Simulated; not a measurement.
# ZrSeS: single-point calculation

The run: single-point calculation of ZrSeS (3 atoms in the cell). Method and program: DFT, PBEsol, plane waves, PAW, no spin polarisation.

The structure derives from a Materials Project entry. The geometry comes from this level: r2scan-rvv10. It belongs to a series of runs on one base structure; here: hamiltonian.pseudopotentials = paw dft. Figures and captions count atoms from 1; the log counts them from 0 in places.

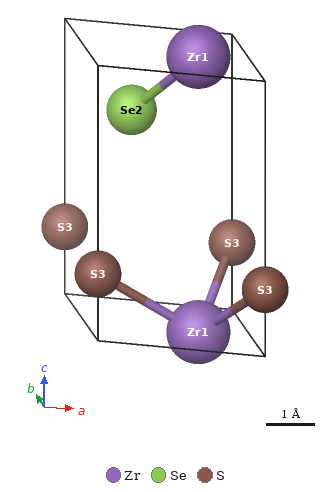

Fig. 1: The structure as given in the input (ball-and-stick view of the cell of the calculation, seen slightly off an axis; atoms are numbered from 1 in the order of the input). An atom can appear more than once, as a periodic image. Near neighbours in the periodic cell (some may lie outside the picture): Zr has 3 S at 2.56 Å and 3 Se at 2.69 Å; Se has 3 Zr at 2.69 Å; S has 3 Zr at 2.56 Å.

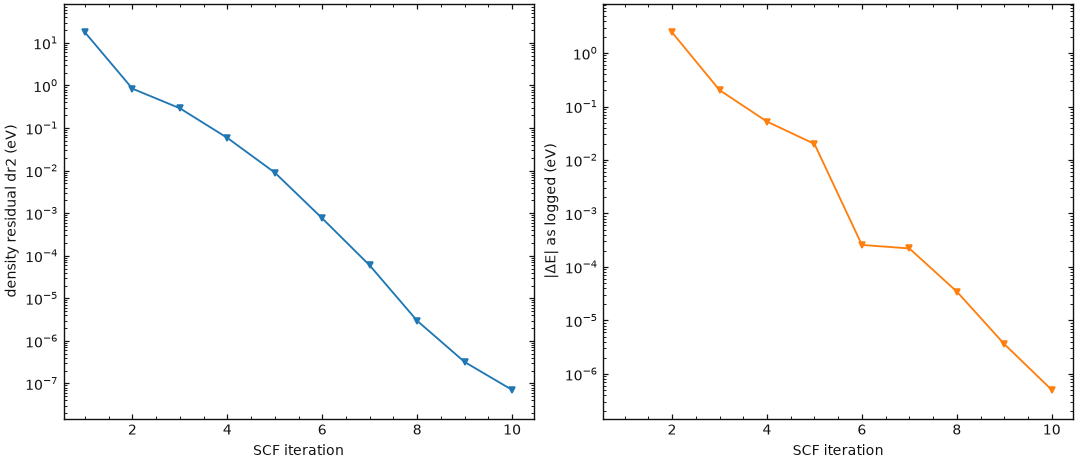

Fig. 2: Convergence of the self-consistent field: density residual dr2 and size of the energy change against the SCF iteration. The residual falls at every step.

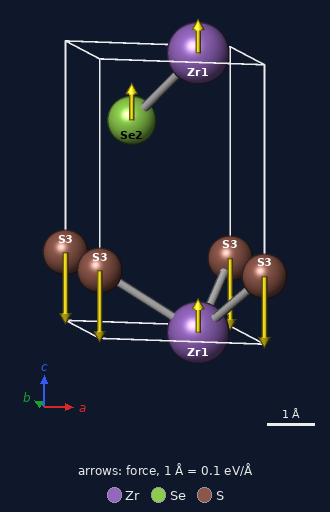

Fig. 3: Forces on the atoms as yellow arrows (ball-and-stick view of the cell of the calculation, seen slightly off an axis; atoms are numbered from 1 in the order of the input). The largest act on S3 (0.16 eV/Å); Se2 (0.08 eV/Å); Zr1 (0.07 eV/Å). The geometry is not a stationary point of this energy.

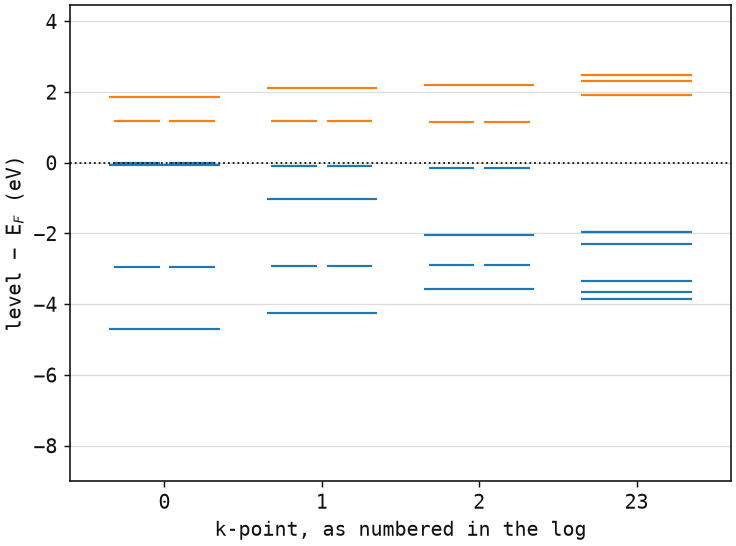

Fig. 4: Kohn–Sham levels near the Fermi level (dotted) at the few k-points that the log prints; levels within 0.02 eV of each other stand side by side. Among these points the highest filled and lowest empty levels are 1.16 eV apart; the gap on the full mesh, 0.54 eV, has an edge at a point that isn't printed.

The input and output of the run follow.

Input
```yaml
crystal:
  lattice:
    - [3.7307705706, 0.0, 0.0]
    - [-1.8653852853, 3.2309420898, 0.0]
    - [0.0, 0.0, 6.0270398147]
  atoms:
    - { symbol: Zr, position: [0.6666666667, 0.3333333333, 0.0127782268] }
    - { symbol: Se, position: [0.3333333333, 0.6666666667, 0.7440943551] }
    - { symbol: S, position: [0.0, 0.0, 0.2431274281] }
kpoints:
  mp_grid: { grid: [6, 6, 4] }
hamiltonian:
  xc: pbesol
  pseudopotentials: { kind: paw, source: dft }
scf:
  occupations: { method: fixed }
  n_extra_bands: 4
output:
  forces: true
  stress: true
  eigenvalues: true
```

Launch command:
```bash
dft run input.yaml --threads 4 --pin off --max-ram 4608MiB --backend cpu --events-out ev --progress --plain --runs-dir out
```

What the program printed
```
scf.n_extra_bands = 4 over 17 filled bands (N_el = 34.0): the run solves 21 bands
Engine: dft, x86_64-unknown-linux-gnu
Pseudopotentials: kind: paw
Pseudopotential: Zr, paw, valence charge 12, recommended cutoff 420 eV (normal), Zr.paw
Pseudopotential: Se, paw, valence charge 16, recommended cutoff 580 eV (normal), Se.paw
Pseudopotential: S, paw, valence charge 6, recommended cutoff 510 eV (normal), S.paw
Functional definition: PBEsol
  exchange = pbesol_x
  correlation = pbesol_c
Crystal: 3 atoms, lattice volume = 72.649 Å³
Basis set: ecut = 580 eV, 2321 PW (Γ), exchange–correlation on 72×72×108 points (8 copies of the dense FFT grid, shifted against one another)
Bands: 21, of which v1, the nominal top of the filled ones, is band 17 counted from 1 (16 counted from 0)
Symmetry: 6 space group operations
Space group: P3m1 (ITA 156), of the structure as read, at distance tolerance 4.2e-5 Å
k-points: 24 of 144 (time reversal used)
Non-local potential: Zr, projectors of the file, l = 0: 3, l = 1: 3, l = 2: 3, l = 3: 2
Non-local potential: Se, projectors of the file, l = 0: 2, l = 1: 2, l = 2: 3, l = 3: 1
Non-local potential: S, projectors of the file, l = 0: 2, l = 1: 2, l = 2: 2
PAW form: soft (Blöchl's): semilocal exchange-correlation on the pseudo side does not see the compensation charge
PAW frozen core: Zr, regenerated for the run's functional, and the local potential with it (the file was generated under x = pbe(κ = 0.804, μ = 0.2195149727645171), c = pbe(β = 0.06672455060314922))
PAW frozen core: Se, regenerated for the run's functional, and the local potential with it (the file was generated under x = pbe(κ = 0.804, μ = 0.2195149727645171), c = pbe(β = 0.06672455060314922))
PAW frozen core: S, regenerated for the run's functional, and the local potential with it (the file was generated under x = pbe(κ = 0.804, μ = 0.2195149727645171), c = pbe(β = 0.06672455060314922))
PAW one-centre angular grid: Zr, 590 points (default); XC on 64 Gauss nodes
PAW one-centre angular grid: Se, 590 points (default); XC on 64 Gauss nodes
PAW one-centre angular grid: S, 110 points (default); XC on 64 Gauss nodes
Initial density: superposition of atomic densities (chi_scale 0.1, normalization cell, long waves kept (reshape's long-wave potential 0.06 eV rms))
Initial wavefunctions: pseudopotential atomic-orbital guess
Functional: x = pbesol(κ = 0.804, μ = 0.12345679012345678), c = pbesol(β = 0.046)
SCF iter   1: F=—  HF=-10445.430954 eV  |F-HF|=—  |Δ(HF+E_count)|=         —  Δρ=7.84e-2  dr2=1.77e1  ethr=3.10e-3  ⟨swp⟩=5.0  Hψ=2169  notcnv=0  defer=43
preconditioner: auto → Resta (q_TF=auto, 2.404 Å⁻¹)  ε∞=7.6  [insulator: Δε(μ)=0.010 eV  Ē_g=6.773 eV  n_scr=22 (ndim 8)  ℏωp=17.4 eV  f_vac=0.011  ε∞_Penn≈7.6]
SCF iter   2: F=—  HF=-10442.991402 eV  |F-HF|=—  |Δ(HF+E_count)|=    2.44e0  Δρ=2.80e-2  dr2=8.42e-1  ethr=3.10e-3  ⟨swp⟩=3.0  Hψ=1218  notcnv=0  defer=43
SCF iter   3: F=—  HF=-10442.788575 eV  |F-HF|=—  |Δ(HF+E_count)|=   2.03e-1  Δρ=1.58e-2  dr2=2.91e-1  ethr=2.48e-3  ⟨swp⟩=2.7  Hψ=960  notcnv=0  defer=47
SCF iter   4: F=—  HF=-10442.736275 eV  |F-HF|=—  |Δ(HF+E_count)|=   5.23e-2  Δρ=5.62e-3  dr2=5.87e-2  ethr=8.55e-4  ⟨swp⟩=2.8  Hψ=862  notcnv=0  defer=48
SCF iter   5: F=—  HF=-10442.716227 eV  |F-HF|=—  |Δ(HF+E_count)|=   2.00e-2  Δρ=1.75e-3  dr2=8.98e-3  ethr=1.73e-4  ⟨swp⟩=2.0  Hψ=936  notcnv=0  defer=48
SCF iter   6: F=—  HF=-10442.715969 eV  |F-HF|=—  |Δ(HF+E_count)|=   2.58e-4  Δρ=6.29e-4  dr2=7.55e-4  ethr=2.64e-5  ⟨swp⟩=2.0  Hψ=690  notcnv=0  defer=48
SCF iter   7: F=—  HF=-10442.716191 eV  |F-HF|=—  |Δ(HF+E_count)|=   2.22e-4  Δρ=2.35e-4  dr2=5.92e-5  ethr=2.22e-6  ⟨swp⟩=2.0  Hψ=742  notcnv=0  defer=48
SCF iter   8: F=—  HF=-10442.716225 eV  |F-HF|=—  |Δ(HF+E_count)|=   3.46e-5  Δρ=4.96e-5  dr2=2.96e-6  ethr=1.74e-7  ⟨swp⟩=2.0  Hψ=694  notcnv=0  defer=21
SCF iter   9: F=—  HF=-10442.716229 eV  |F-HF|=—  |Δ(HF+E_count)|=   3.61e-6  Δρ=1.70e-5  dr2=3.19e-7  ethr=8.72e-9  ⟨swp⟩=2.0  Hψ=677  notcnv=0  defer=24
SCF iter  10: F=-10442.716229 eV  HF=-10442.716229 eV  |F-HF|=2.19e-8  |Δ(HF+E_count)|=   5.02e-7  Δρ=6.97e-6  dr2=7.05e-8  ethr=2.94e-10  ⟨swp⟩=9.7  Hψ=2629  notcnv=0
SCF 1 converged in 10 iterations: F = -10442.716229 eV  dr2 = 7.05e-8
  greatest PAW one-centre occupation: 0.997 electrons in one spin orbital (limit 2), on the Se atom at site 1 (counted from 0), in its partial waves of l = 2
SCF converged after 10 iterations
Free energy (F): -10442.716229 eV
Harris-Foulkes:  -10442.716229 eV  (|F-HF|=2.19e-8)
Internal energy: -10442.716229 eV  (E = F + TS)
E sigma→0 (E₀):  -10442.716229 eV
Fermi energy:    8.166904 eV
--- Per-component energies (eV) ---
  E_band       = -529.229875
  E_kinetic    = 643.811007
  E_local      = -4161.694956  (includes V_loc(G=0)·N_el)
  E_nonlocal   = -260.112860
  E_hartree    = 1481.274588
  E_xc         = -447.554794
  E_vxc        = -413.831610  (∫ρ·V_xc dr)
  E_paw        = -4999.890381  (= ΣΔE_a)
  E_vpaw       = 700.044616  (= ΣTr[D̂ρ^β])
  E_aug_tail   = -0.000071  (compensation charges beyond the density's cutoff)
  E_ewald      = -2699.785269
  E_core_change = 1.236507  (= ΣΔE_core)
  E_smearing   = -0.000000  (= −TS)
  E_closure    = -0.000000  (closes the sum)
  Σ components = -10442.716229   (vs F -10442.716229, Δ=0.00e0)
--- Forces (eV/Å), atoms counted from 1 ---
  atom   1  Zr    -0.00000000     0.00000000     0.07499192
  atom   2  Se     0.00000000    -0.00000000     0.08152871
  atom   3  S     -0.00000000     0.00000000    -0.15649760
  max |Σ_I F_I| component: 2.30e-5 eV/Å
--- Stress (GPa, compression-positive) ---
       -2.144807      -0.000000       0.000000
       -0.000000      -2.144807      -0.000000
        0.000000      -0.000000      -0.835687
  P = ⅓ Tr σ = -1.7084 GPa (-17.084 kbar)
--- Band table (eV; the first three rows and the last of 24) ---
  k-point 0: bands = ["-41.0291", "-38.4961", "-38.4961", "-38.4895", "-38.4895", "-38.4872", "-19.1152", "-18.9839", "-18.9839", "-4.8820", "-3.5028", "3.4770", "5.2269", "5.2269", "8.0960", "8.1669", "8.1669", "9.3606", "9.3606", "10.0257", "12.6829"]
  k-point 1: bands = ["-41.0291", "-38.4961", "-38.4961", "-38.4895", "-38.4895", "-38.4872", "-19.1154", "-18.9839", "-18.9839", "-4.7665", "-3.6835", "3.9096", "5.2465", "5.2465", "7.1539", "8.0867", "8.0867", "9.3443", "9.3443", "10.2756", "12.8827"]
  k-point 2: bands = ["-41.0291", "-38.4961", "-38.4961", "-38.4895", "-38.4895", "-38.4872", "-19.1156", "-18.9839", "-18.9839", "-4.6002", "-3.9120", "4.5974", "5.2667", "5.2667", "6.1337", "8.0093", "8.0093", "9.3273", "9.3273", "10.3761", "13.0969"]
  k-point 23: bands = ["-41.0130", "-38.4959", "-38.4945", "-38.4894", "-38.4893", "-38.4868", "-19.1423", "-19.1339", "-19.0575", "-3.6693", "-3.5556", "4.3187", "4.5109", "4.8311", "5.8694", "6.1968", "6.2181", "10.0783", "10.4728", "10.6380", "13.0948"]
```

Key numbers

| quantity | value |
| --- | --- |
| outcome | converged |
| space group (tolerance 0.01 Å) | P3m1 (156) |
| electrons treated | 34 |
| free energy | −10442.7162 eV |
| Fermi energy | 8.167 eV |
| gap on the k-point mesh | 0.54 eV |
| pressure | −1.71 GPa |
| largest force (length of the vector) | 0.156 eV/Å |
| hardware | 4 threads of AMD EPYC (Zen 3), 189 GiB of memory available, shared host |
| wall time | 5.5 s (CPU time 16 s) |
| peak memory | 0.41 GiB |

Remarks

Settings noted for this run: hamiltonian.pseudopotentials = paw dft.
